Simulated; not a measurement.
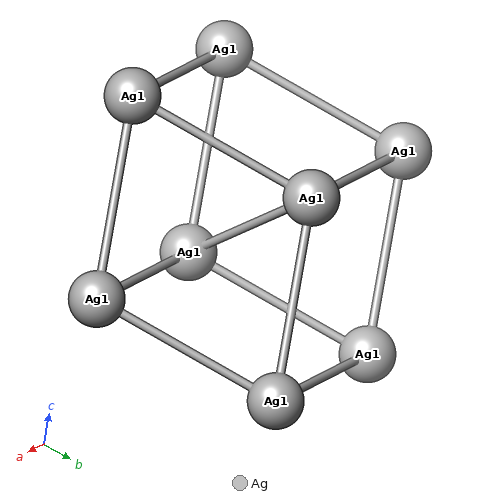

The system is Ag (Im-3m, No. 229; 1 atom in the cell); the picture shows the reference structure. The cell is strained homogeneously, by one strain along x and y and another along z, with fractional coordinates fixed (x, y and z along the cube axes). First axis: strain along x and y. Second axis: strain along z. The grid has 5 × 5 points. Energies are in meV/atom, from the unstrained cell. Level of theory: DFT PBEsol, scalar-relativistic, plane waves, PAW. Settings: cutoff 420 eV, k-mesh 26×26×26, gaussian smearing 0.15 eV, no spin polarisation.

Its coordinates:

```
CELL_PARAMETERS angstrom
-1.61256 1.61256 1.61256
1.61256 -1.61256 1.61256
1.61256 1.61256 -1.61256
ATOMIC_POSITIONS crystal
Ag 0.00000 0.00000 0.00000
```

Range: strain along x and y from −5.0 to 5.0 %; strain along z from −5.0 to 5.0 %.

> Predict the map.

The lowest grid point is at strain along x and y = −2.5 %, strain along z = 5.0 %, −3.4 meV/atom from the unstrained cell. It lies at the edge of the scanned range, so the true minimum may lie outside. Some other grid points that lie below all their computed neighbours, which need not make them true minima: strain along x and y = 0.0 %, strain along z = 0.0 % (3.4 meV/atom higher). The energy also falls towards the edge at strain along x and y = 2.5 %, strain along z = −5.0 % (1.4 meV/atom above the lowest), where a further well may lie outside the range. The highest grid point, strain along x and y = −5.0 %, strain along z = −5.0 %, lies 176 meV/atom above the lowest.

```csv
"strain along z ↓, strain along x and y →",−5.0,−2.5,0.0,2.5,5.0
5.0,12,−3,12,51,108
2.5,36,2,3,30,77
0.0,70,16,0,13,50
−2.5,115,38,3,2,27
−5.0,172,70,16,−2,9
```

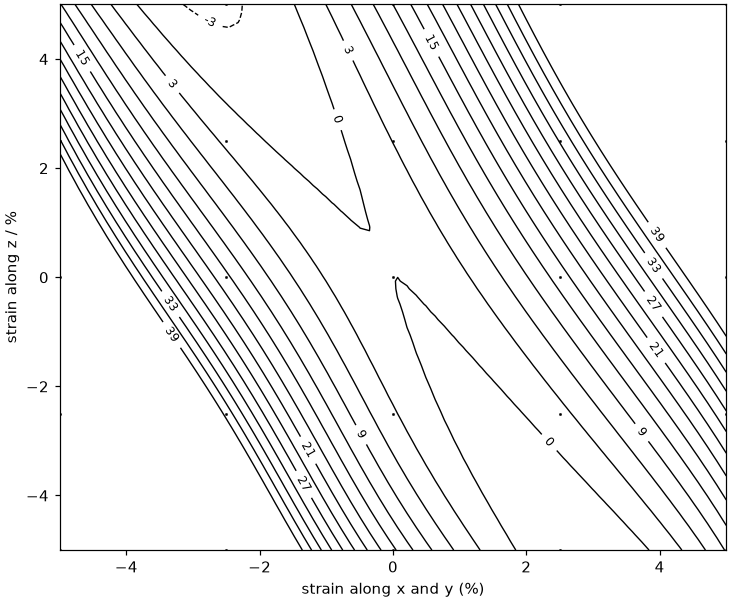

The picture shows contour lines labelled in meV/atom (none above 39), dots at the grid points. Between grid points the surface is interpolated.
